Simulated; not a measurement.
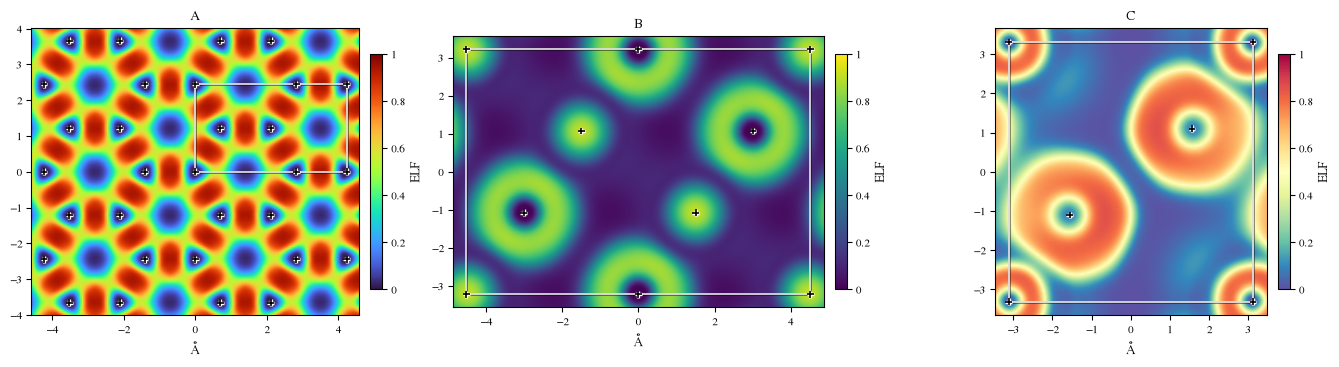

The electron localisation function of 3 systems, each on a plane through atoms (crosses mark nuclei in the plane).

Computed with an electronic-structure code, Kohn-Sham DFT of a periodic cell, PBE, built-in PAW.

System 1: ZrSe2, the (110) plane of the conventional cell. Space group P-3m1.

```cif
data_structure
_symmetry_space_group_name_H-M 'P 1'
_symmetry_Int_Tables_number 1
_cell_length_a 3.8232
_cell_length_b 3.8232
_cell_length_c 6.2330
_cell_angle_alpha 90.000
_cell_angle_beta 90.000
_cell_angle_gamma 120.000
_cell_volume 78.90
loop_
_atom_site_label
_atom_site_type_symbol
_atom_site_fract_x
_atom_site_fract_y
_atom_site_fract_z
_atom_site_occupancy
Zr1 Zr 0.00000 0.00000 0.00000 1
Se1 Se 0.66667 0.33333 0.75000 1
Se2 Se 0.33333 0.66667 0.25000 1
```

System 2: MnS, the (110) plane of the conventional cell. Space group R-3m; a cell that goes back to a database of computed crystals (as listed there, or changed since), not necessarily the ambient phase; computed pressure about −4 GPa in this cell; spin-polarised.

```xyz
6
Lattice="3.7082 0.0000 0.0000 -1.8541 3.2114 0.0000 0.0000 0.0000 9.0300" Properties=species:S:1:pos:R:3 pbc="T T T"
Mn    0.0000    0.0000    0.0000
Mn    1.8541    1.0704    3.0100
Mn    0.0000    2.1409    6.0201
S     0.0000    2.1409    1.5050
S     0.0000    0.0000    4.5150
S     1.8541    1.0704    7.5250
```

System 3: C, the (001) plane of the conventional cell. Space group C2/m; a cell that goes back to a database of computed crystals (as listed there, or changed since), not necessarily the ambient phase; computed pressure about 10 GPa in this cell.

```yaml
crystal:
  lattice:
    - [4.22609, 0.00000, 0.00000]
    - [0.00000, 2.44008, 0.00000]
    - [-1.36981, 0.00000, 3.47932]
  atoms:
    - { symbol: C, position: [0.16664, 0.00000, 0.99991] }
    - { symbol: C, position: [0.66664, 0.50000, 0.99991] }
    - { symbol: C, position: [0.33336, 0.50000, 0.00009] }
    - { symbol: C, position: [0.83336, 0.00000, 0.00009] }
```

### Which map belongs to which system?

Panel A is system 3, C: the plane holds C. C–C (1.41 Å): the ELF peaks at about 0.95 between the atoms, as expected for a covalent bond. Panel B is system 2, MnS: the plane holds Mn and S. Mn–S (2.62 Å): the ELF peaks at about 0.85 in the valence shell of S, 0.8 Å from its nucleus, and is about 0.40 at the midpoint. Panel C is system 1, ZrSe2: the plane holds Zr and Se. Zr–Se (2.70 Å): the ELF is about 0.45 at the midpoint.

Time and hardware: 3 timed runs behind this (PBE single point; inputs of 2 to 3 atoms) took 1.7 to 5 s of wall time each, on 1 to 2 threads of Arm Neoverse V2 or Intel Xeon at 2.3 GHz. Launch command of the longest: `dft run input.yaml --threads 1 --pin off --max-ram 3584MiB --backend cpu --events-out ev --progress --plain --runs-dir out`. The hosts were shared with other jobs. The program was a development build.
